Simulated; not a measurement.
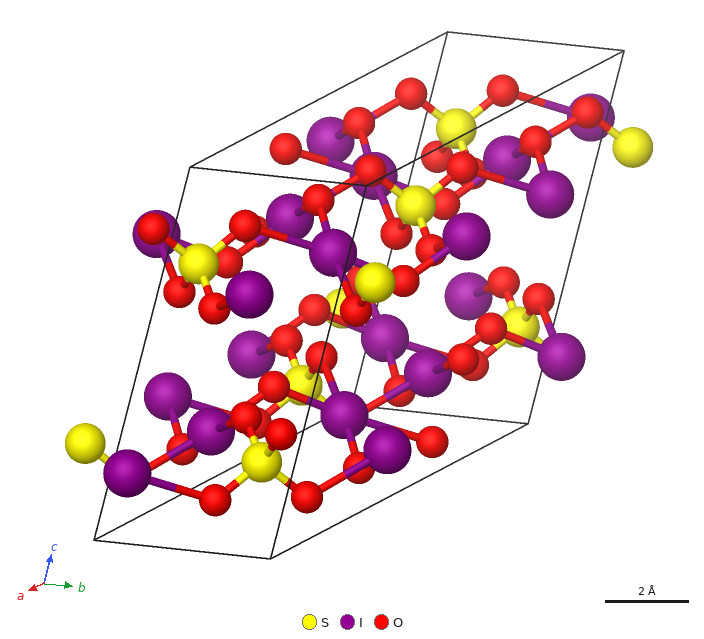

An orthographic ball-and-stick view of the structure, slightly off an axis. The conventional unit cell is outlined; an atom on or near a face, edge or corner is repeated at each equivalent position. The first bonded neighbours in the surrounding cells are also shown.

SI2O6, space group C2/c (No. 15), a = 15.199 Å, b = 4.680 Å, c = 9.828 Å, α = 90.00°, β = 125.18°, γ = 90.00°. Its origin is a structure listed in the Materials Project. Earlier steps of the study may have refined or changed the cell and positions. A calculation with the program used it as input.

This one geometry was computed with an electronic-structure code (DFT, plane waves, PAW) at five levels of theory: PBE with spin-orbit coupling, r2SCAN, PBE, HSE06 and PBE0.

Question: Which level gives the highest pressure at this volume, and what does that say about its equilibrium volume?

Answer: Highest: PBE with spin-orbit coupling (5.6 GPa) and PBE (5.3 GPa), which points to the largest equilibrium volume. Lowest, with the smallest volume: HSE06 (-0.9 GPa) and PBE0 (-1.1 GPa). Levels within 0.5 GPa of each other can't be told apart.

Question: How does the band gap change with the level of theory?

Answer: PBE with spin-orbit coupling: a gap of 1.85 eV, indirect; PBE: a gap of 1.90 eV, indirect; r2SCAN: a gap of 2.23 eV, indirect; HSE06: a gap of 3.09 eV, indirect; PBE0: a gap of 3.82 eV, indirect.

Question: Collect the results in a table.

Answer:
| level | cutoff (eV) | k-mesh of the run's cell | gap (eV) | pressure (GPa) |
| --- | --- | --- | --- | --- |
| PBE with spin-orbit coupling | 420 | 6×6×4 | 1.85 | 5.6 |
| r2SCAN | 500 | 6×6×4 | 2.23 | 1.0 |
| PBE | 420 | 6×6×4 | 1.90 | 5.3 |
| HSE06 | 420 | 4×4×2 | 3.09 | -0.9 |
| PBE0 | 420 | 4×4×2 | 3.82 | -1.1 |

Gaps are taken on the k-mesh, the band path or extra points of each run.

Run times: 5 timed runs behind this (inputs of 18 atoms) took 7 to 85 s of wall time each (median 15 s), on one NVIDIA H100 GPU, with 4 threads of AMD EPYC 7R13 (Zen 3). Of these: PBE band structure, 7 s; r2SCAN single point, 8.4 s; PBE0 single point, 61 s; HSE06 single point, 85 s. The times give a sense of scale, and aren't a controlled comparison. The hosts were shared, so the times are rough. The program was a development build.
